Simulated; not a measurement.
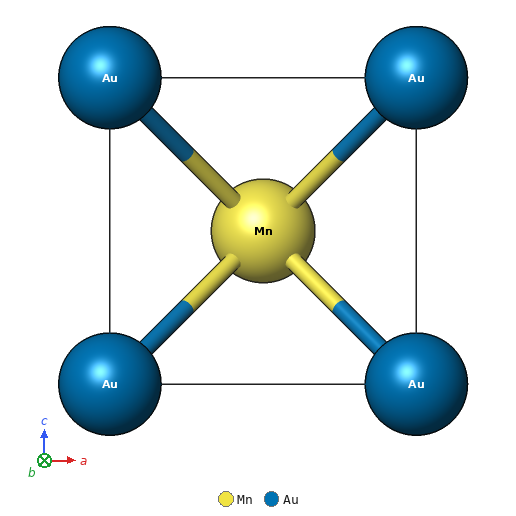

The crystal in a ball-and-stick representation, seen along the b axis. Atoms at the boundary of the conventional unit cell (the box) are drawn once for each face, edge or corner they touch.

The box has a = 3.39 Å, b = 3.39 Å, c = 3.39 Å, α = 90.00°, β = 90.00°, γ = 90.00°.

Treated as bonds: Au–Mn up to 3.29 Å (cut-off distances).

The composition is MnAu.

> Describe the coordination of Mn.

Eight Au in a cubic arrangement at about 2.9 Å.

> Describe the connectivity.

The bonds build a three-dimensional framework.

Origin of the cell: a structure listed in the Materials Project. The cell was then strained or its atoms displaced on purpose. The program was used for an electronic-structure calculation on it.

At this level of theory the cell isn't at rest (stretched, at -13 GPa), so its distances can differ from those at equilibrium, the more so the softer the solid.

Cost: the run behind this (2 atoms in its input) took 12 s of wall time on one thread of Intel Xeon Platinum 8375C (Ice Lake), with a peak memory of 0.63 GiB. The host was shared, and the program was a development build.
